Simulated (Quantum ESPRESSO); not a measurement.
**Density-of-states run, with input and output: KCl (part 1 of 2)**

- system: KCl (P-1, 2 atoms in the cell)
- method: Kohn-Sham DFT of a periodic cell, PBE with D3M(BJ), PseudoDojo 0.5 SR PBE standard, no spin polarisation (Quantum ESPRESSO 7.5)

The structure derives from an entry of the Crystallography Open Database.

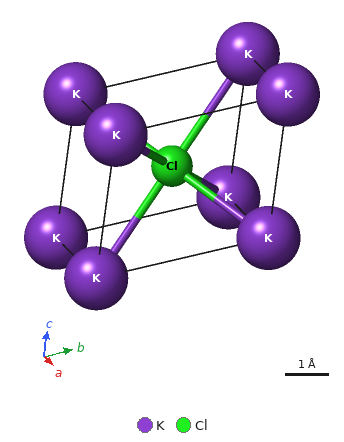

**Figure 1.** The structure (ball-and-stick view of the reduced cell, seen slightly off an axis). An atom can appear more than once, as a periodic image. Near neighbours in the periodic cell (some may lie outside the picture): K has 6 Cl at 3.12 to 3.16 Å; Cl has 6 K at 3.12 to 3.16 Å.

Results in brief

| quantity | value |
| --- | --- |
| outcome | converged |
| space group (tolerance 0.01 Å) | P-1 (2) |
| electrons treated | 16 |
| free energy | −1268.9551 eV |
| Fermi energy | 3.214 eV |
| gap on the k-point mesh | 5.16 eV |
| pressure | −2.99 GPa |
| largest force (length of the vector) | under 0.001 eV/Å |
| hardware | 1 thread of AMD EPYC (Zen 3), 24 GiB of memory available, shared host |
| wall time | 17 min |
| peak memory | 1.2 GiB |

Notes

Settings noted for this run: smearing set to cold (from fixed); width set to 0.025; ecut_scale set to 1.5.

Input file
```
&CONTROL
  calculation = 'scf'
  prefix = 'pwscf'
  outdir = './tmp'
  pseudo_dir = './pseudo'
  tprnfor = .true.
  tstress = .true.
  disk_io = 'low'
/
&SYSTEM
  ibrav = 0
  nat = 2
  ntyp = 2
  ecutwfc = 111
  nbnd = 14
  occupations = 'smearing'
  smearing = 'mv'
  degauss = 0.00183747
  vdw_corr = 'grimme-d3'
  dftd3_version = 6
/
&ELECTRONS
  conv_thr = 4d-10
  electron_maxstep = 120
  mixing_beta = 0.5
/
ATOMIC_SPECIES
K     39.0983 K.upf
Cl    35.4500 Cl.upf
CELL_PARAMETERS angstrom
  -0.0090500000    3.1170030000    3.1635320000
   3.1875710000   -0.0400510000    3.1945320000
   3.1187020000    3.0791330000    0.0288190000
ATOMIC_POSITIONS crystal
K      0.0000000000    0.0000000000    0.0000000000
Cl     0.5000000000    0.5000000000    0.5000000000
K_POINTS automatic
7 7 7 0 0 0
```

File pp_density.in
```
&INPUTPP
  prefix = 'pwscf'
  outdir = './tmp'
  filplot = 'density.dat'
  plot_num = 0
/
&PLOT
  nfile = 1
  filepp(1) = 'density.dat'
  iflag = 3
  output_format = 6
  fileout = 'density.cube'
/
```

File pp_potential.in
```
&INPUTPP
  prefix = 'pwscf'
  outdir = './tmp'
  filplot = 'potential.dat'
  plot_num = 11
/
&PLOT
  nfile = 1
  filepp(1) = 'potential.dat'
  iflag = 3
  output_format = 6
  fileout = 'potential.cube'
/
```

File pp_elf.in
```
&INPUTPP
  prefix = 'pwscf'
  outdir = './tmp'
  filplot = 'elf.dat'
  plot_num = 8
/
&PLOT
  nfile = 1
  filepp(1) = 'elf.dat'
  iflag = 3
  output_format = 6
  fileout = 'elf.cube'
/
```

File nscf.in
```
&CONTROL
  calculation = 'nscf'
  prefix = 'pwscf'
  outdir = './tmp'
  pseudo_dir = './pseudo'
  disk_io = 'low'
/
&SYSTEM
  ibrav = 0
  nat = 2
  ntyp = 2
  ecutwfc = 111
  nbnd = 14
  occupations = 'tetrahedra_opt'
  vdw_corr = 'grimme-d3'
  dftd3_version = 6
/
&ELECTRONS
  conv_thr = 1d-08
  electron_maxstep = 120
  mixing_beta = 0.5
/
ATOMIC_SPECIES
K     39.0983 K.upf
Cl    35.4500 Cl.upf
CELL_PARAMETERS angstrom
  -0.0090500000    3.1170030000    3.1635320000
   3.1875710000   -0.0400510000    3.1945320000
   3.1187020000    3.0791330000    0.0288190000
ATOMIC_POSITIONS crystal
K      0.0000000000    0.0000000000    0.0000000000
Cl     0.5000000000    0.5000000000    0.5000000000
K_POINTS automatic
11 11 11 0 0 0
```

File dos.in
```
&DOS
  prefix = 'pwscf'
  outdir = './tmp'
  fildos = 'dos.dat'
  Emin = -12
  Emax = 13
  DeltaE = 0.05
/
```

Launched with:
```bash
OMP_NUM_THREADS=1 pw.x -in pw.in > pw.out
OMP_NUM_THREADS=1 pp.x -in pp_density.in > pp_density.out
OMP_NUM_THREADS=1 pp.x -in pp_potential.in > pp_potential.out
OMP_NUM_THREADS=1 pp.x -in pp_elf.in > pp_elf.out
OMP_NUM_THREADS=1 pw.x -in nscf.in > nscf.out
OMP_NUM_THREADS=1 dos.x -in dos.in > dos.out
```

What the program printed
```
This program is part of the open-source Quantum ESPRESSO suite
     for quantum simulation of materials; please cite
         "P. Giannozzi et al., J. Phys.:Condens. Matter 21 395502 (2009);
         "P. Giannozzi et al., J. Phys.:Condens. Matter 29 465901 (2017);
         "P. Giannozzi et al., J. Chem. Phys. 152 154105 (2020);
          URL
     in publications or presentations arising from this work. More details at

     Message from routine setup:
     using ibrav=0 with symmetry is DISCOURAGED, use correct ibrav instead

     G-vector sticks info
     --------------------
     sticks:   dense  smooth     PW     G-vecs:    dense   smooth      PW
     Sum        2195    2195    631                66433    66433   10187

     Using Slab Decomposition

     bravais-lattice index     =            0
     lattice parameter (alat)  =       8.3925  a.u.
     unit-cell volume          =     420.4335 (a.u.)^3
     number of atoms/cell      =            2
     number of atomic types    =            2
     number of electrons       =        16.00
     number of Kohn-Sham states=           14
     kinetic-energy cutoff     =     111.0000  Ry
     charge density cutoff     =     444.0000  Ry
     scf convergence threshold =      4.0E-10
     mixing beta               =       0.5000
     number of iterations used =            8  plain     mixing
     Exchange-correlation= PBE
                           (   1   4   3   4   0   0   0)

     celldm(1)=   8.392538  celldm(2)=   0.000000  celldm(3)=   0.000000
     celldm(4)=   0.000000  celldm(5)=   0.000000  celldm(6)=   0.000000

     crystal axes: (cart. coord. in units of alat)
               a(1) = (  -0.002038   0.701848   0.712324 )
               a(2) = (   0.717737  -0.009018   0.719305 )
               a(3) = (   0.702230   0.693320   0.006489 )

     reciprocal axes: (cart. coord. in units 2 pi/alat)
               b(1) = ( -0.701262  0.703642  0.708556 )
               b(2) = (  0.687972 -0.703317  0.694941 )
               b(3) = (  0.718835  0.720890 -0.708231 )

     PseudoPot. # 1 for K  read from file:
     K.upf
     Pseudo is Norm-conserving + core correction, Zval =  9.0
     Generated using ONCVPSP code by D. R. Hamann
     Using radial grid of 2222 points,  6 beta functions with:
                l(1) =   0
                l(2) =   0
                l(3) =   1
                l(4) =   1
                l(5) =   2
                l(6) =   2

     PseudoPot. # 2 for Cl read from file:
     Cl.upf
     Pseudo is Norm-conserving + core correction, Zval =  7.0
     Generated using ONCVPSP code by D. R. Hamann
     Using radial grid of 1028 points,  6 beta functions with:
                l(1) =   0
                l(2) =   0
                l(3) =   1
                l(4) =   1
                l(5) =   2
                l(6) =   2

     atomic species   valence    mass     pseudopotential
     K                 9.00    39.09830     K ( 1.00)
     Cl                7.00    35.45000     Cl( 1.00)

      2 Sym. Ops., with inversion, found

   Cartesian axes

     site n.     atom                  positions (alat units)
         1        K      tau(   1) = (   0.0000000   0.0000000   0.0000000  )
         2        Cl     tau(   2) = (   0.7089647   0.6930749   0.7190590  )

     --------------------------------------------
     DFT-D3 Dispersion Correction (3-body terms):
     --------------------------------------------
       Reference C6 values for interpolation:

         atom   Coordination number   C6
         Cl         0.000           184.69
         Cl         0.997           180.80
         K          0.000          9967.00
         K          0.977           676.04

       Values used:

         atom   Coordination number  R0_AB[au]  C6      C8
         K         14.281            4.007    676.04 129074.98
         Cl         5.678            2.933    180.80   7543.49

         Molecular C6 ( Ry / a.u.^6 ) =      1491.77

     number of k points=   172  Marzari-Vanderbilt smearing, width (Ry)=  0.0018

     Number of k-points >= 100: set verbosity='high' to print them.

     Dense  grid:    66433 G-vectors     FFT dimensions: (  60,  60,  60)

     Initial potential from superposition of free atoms

     starting charge      15.9808, renormalised to      16.0000
     Starting wfcs are    9 randomized atomic wfcs +    5 random wfcs

     Self-consistent Calculation

     iteration #  1     ecut=   111.00 Ry     beta= 0.50
     Davidson diagonalization with overlap
     ethr =  1.00E-02,  avg # of iterations =  7.2

     Threshold (ethr) on eigenvalues was too large:
     Diagonalizing with lowered threshold

     Davidson diagonalization with overlap
     ethr =  4.59E-04,  avg # of iterations =  3.5

     total energy              =     -93.24975520 Ry
     estimated scf accuracy    <       0.07114682 Ry

     iteration #  2     ecut=   111.00 Ry     beta= 0.50
     Davidson diagonalization with overlap
     ethr =  4.45E-04,  avg # of iterations =  3.5

     total energy              =     -93.26564878 Ry
     estimated scf accuracy    <       0.00383184 Ry

     iteration #  3     ecut=   111.00 Ry     beta= 0.50
     Davidson diagonalization with overlap
     c_bands:  1 eigenvalues not converged
     c_bands:  1 eigenvalues not converged
     c_bands:  1 eigenvalues not converged
     c_bands:  1 eigenvalues not converged
     c_bands:  1 eigenvalues not converged
     c_bands:  2 eigenvalues not converged
     c_bands:  1 eigenvalues not converged
     ethr =  2.39E-05,  avg # of iterations =  9.2

     total energy              =     -93.26638755 Ry
     estimated scf accuracy    <       0.00087147 Ry

     iteration #  4     ecut=   111.00 Ry     beta= 0.50
     Davidson diagonalization with overlap
     c_bands:  1 eigenvalues not converged
     ethr =  5.45E-06,  avg # of iterations =  4.7

     total energy              =     -93.26647065 Ry
     estimated scf accuracy    <       0.00001728 Ry

     iteration #  5     ecut=   111.00 Ry     beta= 0.50
     Davidson diagonalization with overlap
     c_bands:  1 eigenvalues not converged
     c_bands:  1 eigenvalues not converged
     ethr =  1.08E-07,  avg # of iterations =  3.5

     total energy              =     -93.26647808 Ry
     estimated scf accuracy    <       0.00000256 Ry

     iteration #  6     ecut=   111.00 Ry     beta= 0.50
     Davidson diagonalization with overlap
     ethr =  1.60E-08,  avg # of iterations =  2.1

     total energy              =     -93.26647897 Ry
     estimated scf accuracy    <       0.00000002 Ry

     iteration #  7     ecut=   111.00 Ry     beta= 0.50
     Davidson diagonalization with overlap
     ethr =  1.35E-10,  avg # of iterations =  4.4

     total energy              =     -93.26647900 Ry
     estimated scf accuracy    <          5.2E-09 Ry

     iteration #  8     ecut=   111.00 Ry     beta= 0.50
     Davidson diagonalization with overlap
     ethr =  3.27E-11,  avg # of iterations =  2.1

     total energy              =     -93.26647901 Ry
     estimated scf accuracy    <          5.7E-10 Ry

     iteration #  9     ecut=   111.00 Ry     beta= 0.50
     Davidson diagonalization with overlap
     ethr =  3.57E-12,  avg # of iterations =  2.0

     End of self-consistent calculation

     Number of k-points >= 100: set verbosity='high' to print the bands.

     the Fermi energy is     3.2141 ev

!    total energy              =     -93.26647901 Ry
     estimated scf accuracy    <          3.9E-11 Ry
     smearing contrib. (-TS)   =       0.00000000 Ry
     internal energy E=F+TS    =     -93.26647901 Ry

     The total energy is F=E-TS. E is the sum of the following terms:
     one-electron contribution =     -29.54024679 Ry
     hartree contribution      =      19.88502960 Ry
     xc contribution           =     -21.87529909 Ry
     ewald contribution        =     -61.66622818 Ry
     DFT-D3 Dispersion         =      -0.06973456 Ry

     convergence has been achieved in   9 iterations

     Forces acting on atoms (cartesian axes, Ry/au):

     atom    1 type  1   force =     0.00000000    0.00000000    0.00000000
     atom    2 type  2   force =     0.00000000    0.00000000    0.00000000

     Total force =     0.000000     Total SCF correction =     0.000000

     Computing stress (Cartesian axis) and pressure

          total   stress  (Ry/bohr**3)                   (kbar)     P=      -29.94
  -0.00021278   0.00000960  -0.00000736          -31.30        1.41       -1.08
   0.00000960  -0.00017954   0.00000081            1.41      -26.41        0.12
  -0.00000736   0.00000081  -0.00021824           -1.08        0.12      -32.10

=------------------------------------------------------------------------------=
   JOB DONE.
=------------------------------------------------------------------------------=
```
